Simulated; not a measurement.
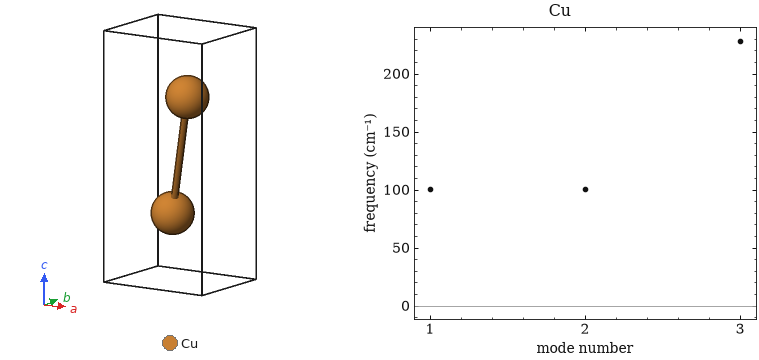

Plotted: zone-centre optical phonon frequencies (the three acoustic modes are left out) for Cu, space group P6_3/mmc (No. 194). The conventional cell is drawn beside the plot.

The given structure:
```yaml
crystal:
  lattice:
    - [2.58119, 0.00000, 0.00000]
    - [-1.29060, 2.23538, 0.00000]
    - [0.00000, 0.00000, 4.23497]
  atoms:
    - { symbol: Cu, position: [0.33333, 0.66667, 0.25000] }
    - { symbol: Cu, position: [0.66667, 0.33333, 0.75000] }
```

Calculation: harmonic phonon frequencies at the zone centre with atoms at rest in the given cell, without the long-range term of polar modes, the three translations left out, imaginary frequencies are negative; plane waves with PAW datasets, Γ-centred k mesh. Level: PBE, no spin polarisation.

| setting | value |
| --- | --- |
| wave cutoff | 420 eV |
| k mesh | 18×18×10 |
| occupations | Fermi–Dirac |
| smearing width | 0.15 eV |
| volume relative to the relaxed cell | 1.02 |
| phonon method | linear response |

This calculation gives: highest mode 228.3 cm⁻¹ and lowest optical mode 100.2 cm⁻¹.

Now the cell is compressed by 3.9 % in volume, to 11.74 Å³/atom. Predict the effect.

The highest mode rises from 228.3 to 251.4 cm⁻¹ (+10 %) and the lowest optical mode rises from 100.2 to 107.5 cm⁻¹ (+7.3 %). The shift of the highest mode amounts to a Grüneisen parameter of 2.41.

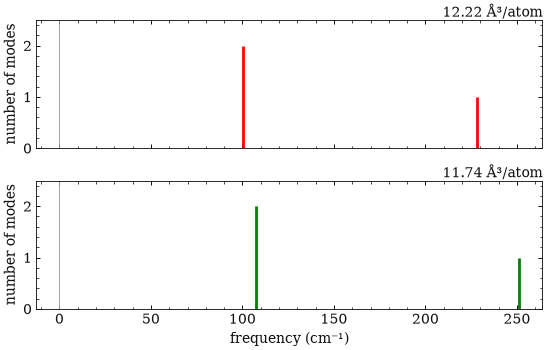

The two results together.

For both, limits of the calculation: metal sensitive to the k mesh.

Timing: of two timed runs behind this (PBE phonon), the shorter took 55 s of wall time and the longer 56 s, on one thread of AMD EPYC 7R43 (Zen 3). Launch command: `dft run input.yaml --threads 1 --pin off --max-ram 3072MiB --backend cpu --events-out ev --progress --plain --runs-dir out`. The hosts were shared, so the times are rough. The program was a development build.
